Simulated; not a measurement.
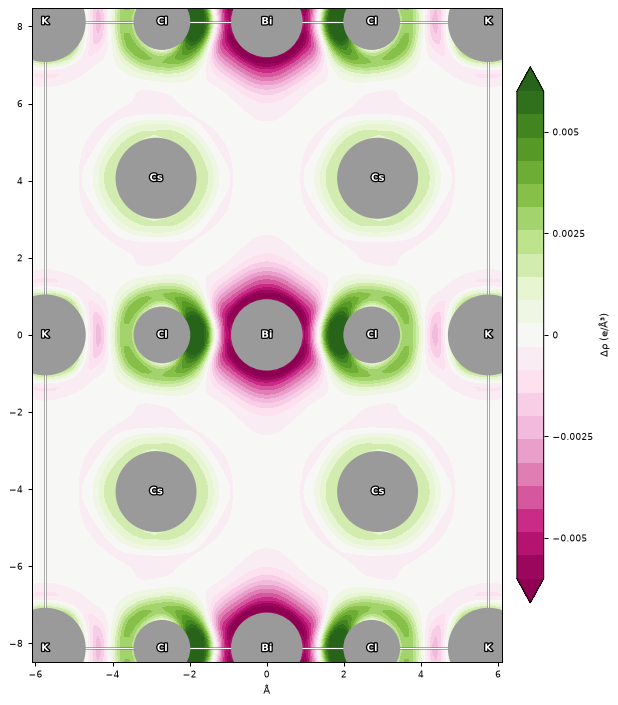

Cs2KBiCl6: difference of two self-consistent densities at the same geometry, ρ(r2SCAN) − ρ(PBE), on the (110) plane of the conventional cell. Grey discs cover the cores, where the PAW densities can't be compared. Cores are masked to 1.0 Å (K), 1.0 Å (Cs), 0.9 Å (Bi) and 0.7 Å (Cl).

Space group Fm-3m. Spin-orbit coupling, left out here, splits and shifts the levels of such heavy elements, by tenths of an eV up to several eV. The cell comes from a database of computed structures, not from a measurement.

Both runs: unnamed code, scalar-relativistic, plane waves and PAW, same cutoff, k-points and PAW files (made with PBE).

What differs between the two levels of theory?

Against PBE, and outside the masked cores, the largest gain, 0.009 e/Å³, lies 0.9 Å from a chlorine nucleus, and the largest loss, 0.007 e/Å³, lies 1.0 Å from a bismuth nucleus.
Bader charges are K +0.84, Cs +0.90, Bi +1.68 and Cl −0.72 e with PBE and K +0.85, Cs +0.92, Bi +1.77 and Cl −0.74 e with r2SCAN.
At this volume the pressure is 0 GPa with PBE and −1 GPa with r2SCAN.
The gap on the mesh is 4.01 eV with PBE and 4.45 eV with r2SCAN.

Run times: of two timed runs behind this (inputs of 10 atoms), the shorter needed 33 s of wall time and the longer 36 s, on 2 threads of Arm Neoverse V1. Launch command: `dft run input.yaml --threads 2 --pin off --max-ram 4096MiB --backend cpu --events-out ev --progress --plain --runs-dir out`. The hosts were shared, and the program was a development build.
